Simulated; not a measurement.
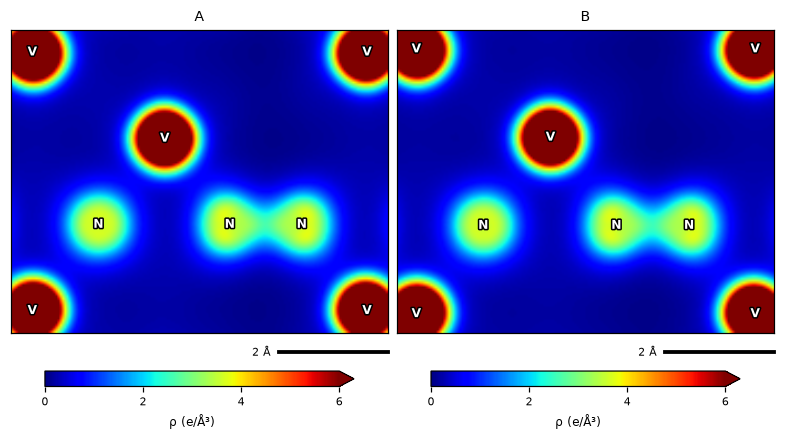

V2N3. The valence electron density of two cells that differ in size and shape, on the (110) plane of each (indices in the axes of the calculation cell), at one length scale and on one colour scale: B has 8.5 Å³ an atom and A 8.0.

The calculation used an electronic-structure code, DFT PBEsol, scalar-relativistic, plane waves, PAW.

What does the compression do to the bonding and the properties?

From the larger cell to the smaller, the shortest V–N contact goes from 2.03 to 1.99 Å, and the density at its midpoint from 0.67 to 0.73 e/Å³; N–N goes from 1.34 to 1.32 Å; the pressure goes from −9 to 10 GPa.

Timing: of two timed runs behind this (PBEsol fixed-volume relaxation), the shorter took 37 s of wall time and the longer 38 s, on one thread of Arm Neoverse V1. Shared hosts; development build.
